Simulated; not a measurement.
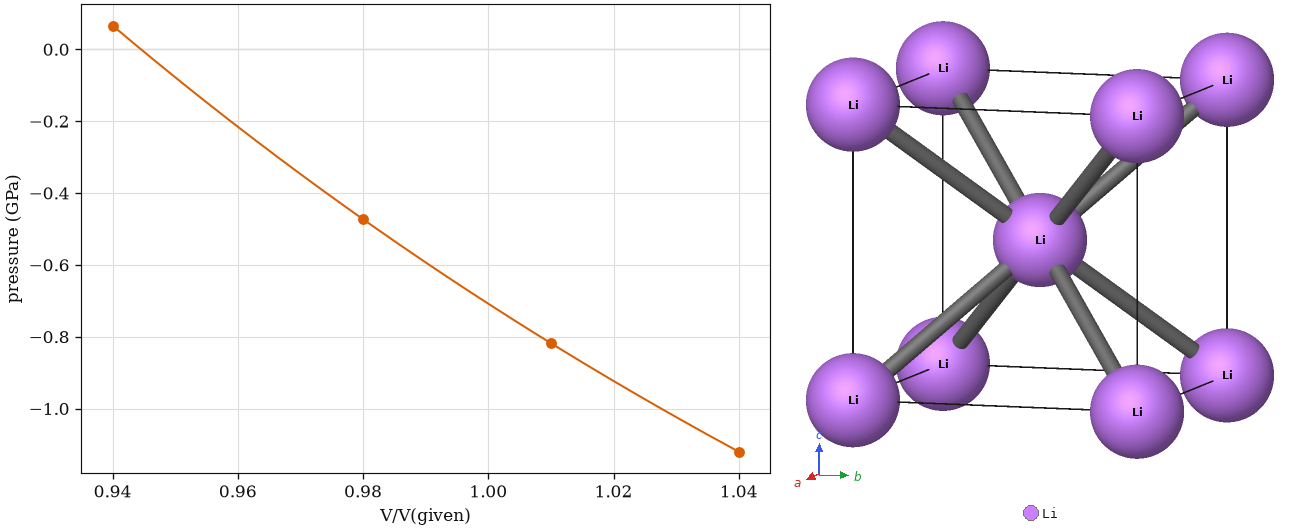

**Figure.** Pressure against V/V(given) for Li, space group Im-3m (No. 229). The conventional cell is drawn beside the plot.

V(given) is 21.44 Å³/atom.

The pressure falls from 0.066 GPa at V/V(given) 0.94 to −1.120 GPa at 1.04.

Calculation: periodic Kohn-Sham DFT of a crystal at fixed atoms, scaled to the stated factor times the given cell; pressure positive in compression. Level: PBEsol.

| setting | value |
| --- | --- |
| method | frozen-core PAW |
| relativity | scalar |
| k mesh | 15×15×15 |
| occupations | Fermi–Dirac |
| smearing width | 0.08 eV |
| wave cutoff | 420 eV |
| PAW set | soft_2 |

Structure:
```yaml
crystal:
  lattice:
    - [-1.75000, 1.75000, 1.75000]
    - [1.75000, -1.75000, 1.75000]
    - [1.75000, 1.75000, -1.75000]
  atoms:
    - { symbol: Li, position: [0.00000, 0.00000, 0.00000] }
```

Limits of the calculation: PAW files made with PBE.

One of the inputs:
```
crystal:
  lattice:
    - [-1.7558139962, 1.7558139962, 1.7558139962]
    - [1.7558139962, -1.7558139962, 1.7558139962]
    - [1.7558139962, 1.7558139962, -1.7558139962]
  atoms:
    - { symbol: Li, position: [0.0, 0.0, 0.0] }
kpoints:
  mp_grid: { grid: [15, 15, 15] }
scf:
  occupations: { method: fermi_dirac, width: 0.08 }
hamiltonian:
  xc: pbesol
  pseudopotentials: { kind: paw }
output:
  forces: true
  stress: true
  eigenvalues: true
  efg: { contact_densities: true }
```

Launched with:
```bash
dft run input.yaml --threads 1 --pin off --max-ram 3072MiB --backend cpu --events-out ev --progress --plain --runs-dir out
```

Time and hardware: 4 timed runs behind this needed 1.1 to 1.3 s of wall time each, on one thread of Arm Neoverse V2. The hosts were shared, so the times are rough. The program was a development build.
